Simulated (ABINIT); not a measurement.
**Run report: TiB₂, single-point calculation (part 2 of 2)**

Continued. System: TiB₂ (P6/mmm, 3 atoms in the cell). Method: Kohn-Sham DFT of a periodic cell, LDA, JTH PAW LDA v2.0, no spin polarisation (ABINIT 10.8.3); cutoff 408.17 eV, 6×6×5 k-mesh, fermi-dirac of 0.05 eV. The structure derives from an entry of the Crystallography Open Database.

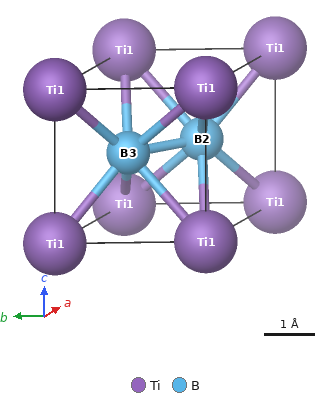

The structure (ball-and-stick view of the cell of the calculation, seen at an oblique angle; atoms are numbered from 1 in the order of the input).

The program's output, continued
```
 cartesian forces (eV/Angstrom) at end:
    1      0.00000000000000    -0.00000000000000    -0.00000000000000
    2      0.00000000000000    -0.00000000000000    -0.00000000000000
    3     -0.00000000000000     0.00000000000000    -0.00000000000000
 frms,max,avg= 1.9565785E-27 4.3058778E-27   0.000E+00  0.000E+00  0.000E+00 e/A
 length scales=  5.724358376700  5.724358376600  6.100791820700 bohr
              =  3.029199997936  3.029199997883  3.228399997788 angstroms
 Fermi (or HOMO) energy (hartree) =   0.35754   Average Vxc (hartree)=  -0.46033
 Eigenvalues (hartree) for nkpt=  21  k points:
 kpt#   1, nband= 13, wtk=  0.00556, kpt=  0.0000  0.0000  0.0000 (reduced coord)
  -1.70805   -0.85166   -0.83851   -0.83851   -0.12774    0.26677    0.26677    0.27887
   0.28387    0.43089    0.43089    0.49609    0.49609
      occupation numbers for kpt#   1
   2.00000    2.00000    2.00000    2.00000    2.00000    2.00000    2.00000    2.00000
   2.00000    0.00000    0.00000    0.00000    0.00000
 kpt#   2, nband= 13, wtk=  0.03333, kpt=  0.1667  0.0000  0.0000 (reduced coord)
  -1.70753   -0.85100   -0.84245   -0.83941   -0.10838    0.21786    0.26305    0.26539
   0.29212    0.42557    0.45060    0.46061    0.46172
      occupation numbers for kpt#   2
   2.00000    2.00000    2.00000    2.00000    2.00000    2.00000    2.00000    2.00000
   2.00000    0.00000    0.00000    0.00000    0.00000
 kpt#   3, nband= 13, wtk=  0.03333, kpt=  0.3333  0.0000  0.0000 (reduced coord)
  -1.70647   -0.85013   -0.84969   -0.84118   -0.05437    0.12207    0.24886    0.25084
   0.28935    0.41546    0.44870    0.45543    0.49281
      occupation numbers for kpt#   3
   2.00000    2.00000    2.00000    2.00000    2.00000    2.00000    2.00000    2.00000
   2.00000    0.00000    0.00000    0.00000    0.00000
 kpt#   4, nband= 13, wtk=  0.01667, kpt=  0.5000  0.0000  0.0000 (reduced coord)
  -1.70594   -0.85389   -0.84903   -0.84207    0.02142    0.03013    0.24340    0.24369
   0.27893    0.41066    0.46320    0.48008    0.48641
      occupation numbers for kpt#   4
   2.00000    2.00000    2.00000    2.00000    2.00000    2.00000    2.00000    2.00000
   2.00000    0.00000    0.00000    0.00000    0.00000
 kpt#   5, nband= 13, wtk=  0.03333, kpt=  0.1667  0.1667  0.0000 (reduced coord)
  -1.70674   -0.85002   -0.84750   -0.84150   -0.07165    0.16431    0.21418    0.25496
   0.32464    0.39924    0.41842    0.46596    0.51345
      occupation numbers for kpt#   5
   2.00000    2.00000    2.00000    2.00000    2.00000    2.00000    2.00000    2.00000
   2.00000    0.00000    0.00000    0.00000    0.00000
 kpt#   6, nband= 13, wtk=  0.06667, kpt=  0.3333  0.1667  0.0000 (reduced coord)
  -1.70594   -0.85193   -0.84903   -0.84411   -0.00456    0.08222    0.17264    0.25533
   0.34564    0.36055    0.42695    0.47401    0.55357
      occupation numbers for kpt#   6
   2.00000    2.00000    2.00000    2.00000    2.00000    2.00000    2.00000    2.00000
   1.99692    0.32496    0.00000    0.00000    0.00000
 kpt#   7, nband= 13, wtk=  0.01111, kpt=  0.3333  0.3333  0.0000 (reduced coord)
  -1.70567   -0.84922   -0.84922   -0.84870    0.06272    0.06272    0.09346    0.29355
   0.29355    0.41269    0.41269    0.43426    0.61609
      occupation numbers for kpt#   7
   2.00000    2.00000    2.00000    2.00000    2.00000    2.00000    2.00000    2.00000
   2.00000    0.00000    0.00000    0.00000    0.00000
 kpt#   8, nband= 13, wtk=  0.01111, kpt=  0.0000  0.0000  0.2000 (reduced coord)
  -1.70786   -0.85431   -0.83830   -0.83830   -0.10870    0.18569    0.28205    0.28205
   0.35909    0.39564    0.39564    0.46489    0.46489
      occupation numbers for kpt#   8
   2.00000    2.00000    2.00000    2.00000    2.00000    2.00000    2.00000    2.00000
   0.60144    0.00000    0.00000    0.00000    0.00000
 kpt#   9, nband= 13, wtk=  0.06667, kpt=  0.1667  0.0000  0.2000 (reduced coord)
  -1.70733   -0.85357   -0.84218   -0.83917   -0.09120    0.19550    0.22685    0.26552
   0.33261    0.39563    0.41227    0.47797    0.47805
      occupation numbers for kpt#   9
   2.00000    2.00000    2.00000    2.00000    2.00000    2.00000    2.00000    2.00000
   2.00000    0.00000    0.00000    0.00000    0.00000
 kpt#  10, nband= 13, wtk=  0.06667, kpt=  0.3333  0.0000  0.2000 (reduced coord)
  -1.70628   -0.85211   -0.84975   -0.84091   -0.04255    0.12352    0.22674    0.23484
   0.29452    0.42302    0.42421    0.47763    0.51070
      occupation numbers for kpt#  10
   2.00000    2.00000    2.00000    2.00000    2.00000    2.00000    2.00000    2.00000
   2.00000    0.00000    0.00000    0.00000    0.00000
 kpt#  11, nband= 13, wtk=  0.03333, kpt=  0.5000  0.0000  0.2000 (reduced coord)
  -1.70575   -0.85347   -0.85134   -0.84178    0.02252    0.03997    0.22151    0.24622
   0.27197    0.43285    0.45050    0.46545    0.52612
      occupation numbers for kpt#  11
   2.00000    2.00000    2.00000    2.00000    2.00000    2.00000    2.00000    2.00000
   2.00000    0.00000    0.00000    0.00000    0.00000
 kpt#  12, nband= 13, wtk=  0.06667, kpt=  0.1667  0.1667  0.2000 (reduced coord)
  -1.70655   -0.85247   -0.84715   -0.84123   -0.05816    0.16822    0.19984    0.22645
   0.34086    0.36288    0.45481    0.46952    0.50948
      occupation numbers for kpt#  12
   2.00000    2.00000    2.00000    2.00000    2.00000    2.00000    2.00000    2.00000
   1.99977    0.10378    0.00000    0.00000    0.00000
 kpt#  13, nband= 13, wtk=  0.13333, kpt=  0.3333  0.1667  0.2000 (reduced coord)
  -1.70575   -0.85158   -0.85130   -0.84380    0.00183    0.08496    0.17154    0.24571
   0.29528    0.40986    0.46057    0.46770    0.54127
      occupation numbers for kpt#  13
   2.00000    2.00000    2.00000    2.00000    2.00000    2.00000    2.00000    2.00000
   2.00000    0.00000    0.00000    0.00000    0.00000
 kpt#  14, nband= 13, wtk=  0.02222, kpt=  0.3333  0.3333  0.2000 (reduced coord)
  -1.70549   -0.85098   -0.84884   -0.84884    0.05910    0.05910    0.11230    0.27221
   0.27221    0.44144    0.44796    0.44796    0.58650
      occupation numbers for kpt#  14
   2.00000    2.00000    2.00000    2.00000    2.00000    2.00000    2.00000    2.00000
   2.00000    0.00000    0.00000    0.00000    0.00000
 kpt#  15, nband= 13, wtk=  0.01111, kpt=  0.0000  0.0000  0.4000 (reduced coord)
  -1.70754   -0.85852   -0.83795   -0.83795   -0.06610    0.10099    0.32419    0.32419
   0.35995    0.35995    0.39970    0.39970    0.41224
      occupation numbers for kpt#  15
   2.00000    2.00000    2.00000    2.00000    2.00000    2.00000    2.00000    2.00000
   0.42415    0.42415    0.00000    0.00000    0.00000
 kpt#  16, nband= 13, wtk=  0.06667, kpt=  0.1667  0.0000  0.4000 (reduced coord)
  -1.70702   -0.85766   -0.84174   -0.83880   -0.05469    0.12300    0.24134    0.26540
   0.34183    0.39164    0.41465    0.44366    0.45253
      occupation numbers for kpt#  16
   2.00000    2.00000    2.00000    2.00000    2.00000    2.00000    2.00000    2.00000
   1.99961    0.00000    0.00000    0.00000    0.00000
 kpt#  17, nband= 13, wtk=  0.06667, kpt=  0.3333  0.0000  0.4000 (reduced coord)
  -1.70597   -0.85592   -0.84916   -0.84048   -0.02242    0.13614    0.18475    0.21374
   0.28719    0.43294    0.43791    0.49611    0.50580
      occupation numbers for kpt#  17
   2.00000    2.00000    2.00000    2.00000    2.00000    2.00000    2.00000    2.00000
   2.00000    0.00000    0.00000    0.00000    0.00000
 kpt#  18, nband= 13, wtk=  0.03333, kpt=  0.5000  0.0000  0.4000 (reduced coord)
  -1.70545   -0.85504   -0.85279   -0.84131    0.01089    0.07994    0.19566    0.23336
   0.24991    0.44316    0.46920    0.51671    0.53113
      occupation numbers for kpt#  18
   2.00000    2.00000    2.00000    2.00000    2.00000    2.00000    2.00000    2.00000
   2.00000    0.00000    0.00000    0.00000    0.00000
 kpt#  19, nband= 13, wtk=  0.06667, kpt=  0.1667  0.1667  0.4000 (reduced coord)
  -1.70624   -0.85636   -0.84661   -0.84079   -0.03262    0.16112    0.17474    0.21183
   0.30321    0.41576    0.44206    0.47125    0.50554
      occupation numbers for kpt#  19
   2.00000    2.00000    2.00000    2.00000    2.00000    2.00000    2.00000    2.00000
   2.00000    0.00000    0.00000    0.00000    0.00000
 kpt#  20, nband= 13, wtk=  0.13333, kpt=  0.3333  0.1667  0.4000 (reduced coord)
  -1.70545   -0.85505   -0.85088   -0.84329    0.00763    0.09692    0.17345    0.22345
   0.26372    0.44516    0.47201    0.50144    0.53007
      occupation numbers for kpt#  20
   2.00000    2.00000    2.00000    2.00000    2.00000    2.00000    2.00000    2.00000
   2.00000    0.00000    0.00000    0.00000    0.00000
 kpt#  21, nband= 13, wtk=  0.02222, kpt=  0.3333  0.3333  0.4000 (reduced coord)
  -1.70519   -0.85461   -0.84824   -0.84824    0.05287    0.05287    0.14744    0.25103
   0.25103    0.45177    0.50101    0.50101    0.54427
      occupation numbers for kpt#  21
   2.00000    2.00000    2.00000    2.00000    2.00000    2.00000    2.00000    2.00000
   2.00000    0.00000    0.00000    0.00000    0.00000
 Fermi (or HOMO) energy (eV) =   9.72911   Average Vxc (eV)= -12.52630
 Eigenvalues (   eV  ) for nkpt=  21  k points:
 kpt#   1, nband= 13, wtk=  0.00556, kpt=  0.0000  0.0000  0.0000 (reduced coord)
 -46.47854  -23.17474  -22.81701  -22.81701   -3.47611    7.25907    7.25907    7.58833
   7.72442   11.72506   11.72506   13.49940   13.49940
 kpt#   2, nband= 13, wtk=  0.03333, kpt=  0.1667  0.0000  0.0000 (reduced coord)
 -46.46423  -23.15691  -22.92418  -22.84138   -2.94912    5.92818    7.15803    7.22176
   7.94896   11.58024   12.26145   12.53395   12.56394
 kpt#   3, nband= 13, wtk=  0.03333, kpt=  0.3333  0.0000  0.0000 (reduced coord)
 -46.43545  -23.13335  -23.12113  -22.88976   -1.47950    3.32161    6.77191    6.82569
   7.87369   11.30535   12.20963   12.39298   13.41003
 kpt#   4, nband= 13, wtk=  0.01667, kpt=  0.5000  0.0000  0.0000 (reduced coord)
 -46.42099  -23.23552  -23.10316  -22.91378    0.58279    0.81976    6.62319    6.63111
   7.58996   11.17449   12.60426   13.06354   13.23594
 kpt#   5, nband= 13, wtk=  0.03333, kpt=  0.1667  0.1667  0.0000 (reduced coord)
 -46.44266  -23.13010  -23.06155  -22.89840   -1.94969    4.47111    5.82822    6.93792
   8.83390   10.86377   11.38586   12.67948   13.97171
 kpt#   6, nband= 13, wtk=  0.06667, kpt=  0.3333  0.1667  0.0000 (reduced coord)
 -46.42100  -23.18214  -23.10320  -22.96938   -0.12413    2.23742    4.69786    6.94783
   9.40540    9.81111   11.61801   12.89856   15.06329
 kpt#   7, nband= 13, wtk=  0.01111, kpt=  0.3333  0.3333  0.0000 (reduced coord)
 -46.41376  -23.10834  -23.10834  -23.09425    1.70661    1.70661    2.54321    7.98800
   7.98800   11.22992   11.22992   11.81670   16.76469
 kpt#   8, nband= 13, wtk=  0.01111, kpt=  0.0000  0.0000  0.2000 (reduced coord)
 -46.47318  -23.24692  -22.81122  -22.81122   -2.95779    5.05277    7.67509    7.67509
   9.77131   10.76581   10.76581   12.65038   12.65038
 kpt#   9, nband= 13, wtk=  0.06667, kpt=  0.1667  0.0000  0.2000 (reduced coord)
 -46.45893  -23.22694  -22.91677  -22.83507   -2.48161    5.31979    6.17300    7.22530
   9.05068   10.76556   11.21835   13.00631   13.00853
 kpt#  10, nband= 13, wtk=  0.06667, kpt=  0.3333  0.0000  0.2000 (reduced coord)
 -46.43030  -23.18697  -23.12279  -22.88242   -1.15790    3.36102    6.16989    6.39044
   8.01419   11.51084   11.54347   12.99707   13.89685
 kpt#  11, nband= 13, wtk=  0.03333, kpt=  0.5000  0.0000  0.2000 (reduced coord)
 -46.41591  -23.22409  -23.16627  -22.90592    0.61282    1.08771    6.02748    6.70007
   7.40077   11.77839   12.25873   12.66548   14.31647
 kpt#  12, nband= 13, wtk=  0.06667, kpt=  0.1667  0.1667  0.2000 (reduced coord)
 -46.43748  -23.19690  -23.05207  -22.89108   -1.58250    4.57752    5.43785    6.16190
   9.27532    9.87438   12.37610   12.77640   13.86372
 kpt#  13, nband= 13, wtk=  0.13333, kpt=  0.3333  0.1667  0.2000 (reduced coord)
 -46.41592  -23.17258  -23.16502  -22.96087    0.04974    2.31188    4.66794    6.68604
   8.03486   11.15297   12.53287   12.72664   14.72874
 kpt#  14, nband= 13, wtk=  0.02222, kpt=  0.3333  0.3333  0.2000 (reduced coord)
 -46.40873  -23.15623  -23.09818  -23.09818    1.60812    1.60812    3.05578    7.40719
   7.40719   12.01218   12.18958   12.18958   15.95937
 kpt#  15, nband= 13, wtk=  0.01111, kpt=  0.0000  0.0000  0.4000 (reduced coord)
 -46.46449  -23.36161  -22.80184  -22.80184   -1.79878    2.74821    8.82161    8.82161
   9.79474    9.79474   10.87627   10.87627   11.21757
 kpt#  16, nband= 13, wtk=  0.06667, kpt=  0.1667  0.0000  0.4000 (reduced coord)
 -46.45035  -23.33812  -22.90500  -22.82483   -1.48809    3.34687    6.56718    7.22192
   9.30154   10.65711   11.28308   12.07247   12.31407
 kpt#  17, nband= 13, wtk=  0.06667, kpt=  0.3333  0.0000  0.4000 (reduced coord)
 -46.42194  -23.29083  -23.10675  -22.87050   -0.60997    3.70460    5.02723    5.81607
   7.81483   11.78078   11.91620   13.49986   13.76342
 kpt#  18, nband= 13, wtk=  0.03333, kpt=  0.5000  0.0000  0.4000 (reduced coord)
 -46.40768  -23.26695  -23.20552  -22.89317    0.29633    2.17523    5.32419    6.35002
   6.80033   12.05890   12.76760   14.06034   14.45286
 kpt#  19, nband= 13, wtk=  0.06667, kpt=  0.1667  0.1667  0.4000 (reduced coord)
 -46.42906  -23.30270  -23.03732  -22.87918   -0.88761    4.38433    4.75500    5.76419
   8.25070   11.31344   12.02916   12.82327   13.75654
 kpt#  20, nband= 13, wtk=  0.13333, kpt=  0.3333  0.1667  0.4000 (reduced coord)
 -46.40769  -23.26704  -23.15361  -22.94709    0.20758    2.63721    4.71974    6.08038
   7.17606   12.11351   12.84393   13.64483   14.42402
 kpt#  21, nband= 13, wtk=  0.02222, kpt=  0.3333  0.3333  0.4000 (reduced coord)
 -46.40056  -23.25514  -23.08167  -23.08167    1.43867    1.43867    4.01206    6.83096
   6.83096   12.29319   13.63314   13.63316   14.81042
 Total charge density [el/Bohr^3]
)     Maximum=    1.4223E+00  at reduced coord.    0.0000    0.0000    0.0000
)Next maximum=    1.4003E+00  at reduced coord.    0.9667    0.9667    0.0000
)     Minimum=    2.5985E-02  at reduced coord.    0.0000    0.0000    0.5000
)Next minimum=    2.6079E-02  at reduced coord.    0.0000    0.0000    0.4688
   Integrated=    1.8000E+01

--- !EnergyTerms
iteration_state     : {dtset: 1, }
comment             : Components of total free energy in Hartree
kinetic             :  1.14288150028342E+01
hartree             :  1.14875320493393E+01
xc                  : -5.61298622307566E+00
Ewald energy        : -5.13087759299296E+01
psp_core            :  3.42463884568381E+00
local_psp           : -3.42172115917593E+01
PAW spherical_terms :  1.92227881043536E-01
internal            : -6.46057599658637E+01
'-kT*entropy'       : -2.29432945936037E-04
total_energy        : -6.46059893988097E+01
total_energy_eV     : -1.75801853133476E+03
...

--- !EnergyTermsDC
iteration_state     : {dtset: 1, }
comment             : '"Double-counting" decomposition of free energy'
band_energy         : -6.82591988040057E+00
Ewald energy        : -5.13087759299296E+01
psp_core            :  3.42463884568381E+00
xc_dc               : -1.04870487778790E+01
PAW spherical_terms :  5.91335579333313E-01
internal            : -6.46057701631921E+01
'-kT*entropy'       : -2.29432945936037E-04
total_energy_dc     : -6.46059995961381E+01
total_energy_dc_eV  : -1.75801880881821E+03
...

--- !EnergyTermsWithPAWCore
iteration_state     : {dtset: 1, }
comment             : 'Components of total free energy, including PAW core contributions'
Total energy        : -9.01372413989534E+02
Total energy DC     : -9.01372424186862E+02
Total energy (eV)   : -2.45275929085415E+04
Total energy DC (eV): -2.45275931860249E+04
...

 Cartesian components of stress tensor (hartree/bohr^3)
  sigma(1 1)=  3.13162720E-04  sigma(3 2)=  0.00000000E+00
  sigma(2 2)=  3.13162720E-04  sigma(3 1)=  0.00000000E+00
  sigma(3 3)=  4.44193249E-04  sigma(2 1)= -2.02666337E-13

-Cartesian components of stress tensor (GPa)         [Pressure= -1.0499E+01 GPa]
- sigma(1 1)=  9.21356532E+00  sigma(3 2)=  0.00000000E+00
- sigma(2 2)=  9.21356532E+00  sigma(3 1)=  0.00000000E+00
- sigma(3 3)=  1.30686166E+01  sigma(2 1)= -5.96264950E-09

== END DATASET(S) ==============================================================
================================================================================

 -outvars: echo values of variables after computation  --------
            acell      5.7243583767E+00  5.7243583766E+00  6.1007918207E+00 Bohr
           etotal     -6.4605999596E+01
            fcart      2.3519188055E-29 -5.8841508071E-29 -0.0000000000E+00
                       1.1759594028E-29 -2.4894484184E-29 -0.0000000000E+00
                      -3.5278782083E-29  8.3735992255E-29 -0.0000000000E+00
            rprim      1.0000000000E+00  0.0000000000E+00  0.0000000000E+00
                      -5.0000000000E-01  8.6602540380E-01  0.0000000000E+00
                       0.0000000000E+00  0.0000000000E+00  1.0000000000E+00
           strten      3.1316272006E-04  3.1316272004E-04  4.4419324929E-04
                       0.0000000000E+00  0.0000000000E+00 -2.0266633728E-13
           xangst      0.0000000000E+00  0.0000000000E+00  0.0000000000E+00
                       1.5145999990E+00  8.7445471712E-01  1.6141999989E+00
                       1.7638782603E-11  1.7489094342E+00  1.6141999989E+00
             xred      0.0000000000E+00  0.0000000000E+00  0.0000000000E+00
                       6.6666666667E-01  3.3333333333E-01  5.0000000000E-01
                       3.3333333333E-01  6.6666666667E-01  5.0000000000E-01
 Calculation completed.
```

The run was set up as follows.

The input
```
# Pseudopotentials
pp_dirpath "./"
pseudos "Ti.LDA_PW-JTH.xml, B.LDA_PW-JTH.xml"

# Structure
acell 5.7243583767 5.7243583766 6.1007918207
rprim
     1.0000000000     0.0000000000     0.0000000000
    -0.5000000000     0.8660254038     0.0000000000
     0.0000000000     0.0000000000     1.0000000000
ntypat 2
znucl 22 5
natom 3
typat 1 2 2
xcart
     0.0000000000     0.0000000000     0.0000000000
     1.5146000002     0.8744547176     1.6142000000
    -0.0000000002     1.7489094355     1.6142000000 Angstrom

# Plane-wave basis
ecut 15.0
pawecutdg 30.0

# k points
kptopt 1
ngkpt 6 6 5
nshiftk 1
shiftk 0.0 0.0 0.0

# Exchange and correlation
ixc 7

# Bands and occupations
nband 13
occopt 3
tsmear 0.05 eV

# SCF cycle
nstep 100
tolvrs 1.0e-9

# Output
iomode 3
prtwf 0
prtden 0
prteig 0
prtebands 0
enunit 2
prtvol 2
```

Launched with:
```bash
abinit run.abi > log 2>&1
```

Results in brief

| quantity | value |
| --- | --- |
| outcome | converged |
| space group (tolerance 0.01 Å) | P6/mmm (191) |
| electrons treated | 18 |
| free energy | −1758.0188 eV |
| Fermi energy | 9.729 eV |
| gap on the k-point mesh | none (metallic) |
| pressure | −10.50 GPa |
| largest force (length of the vector) | under 0.001 eV/Å |
| hardware | 1 thread of Intel Xeon (Sapphire Rapids), 16 GiB of memory available, shared host |

The cell is under a tension of 10.5 GPa at this level, so it is not at its volume of zero pressure.
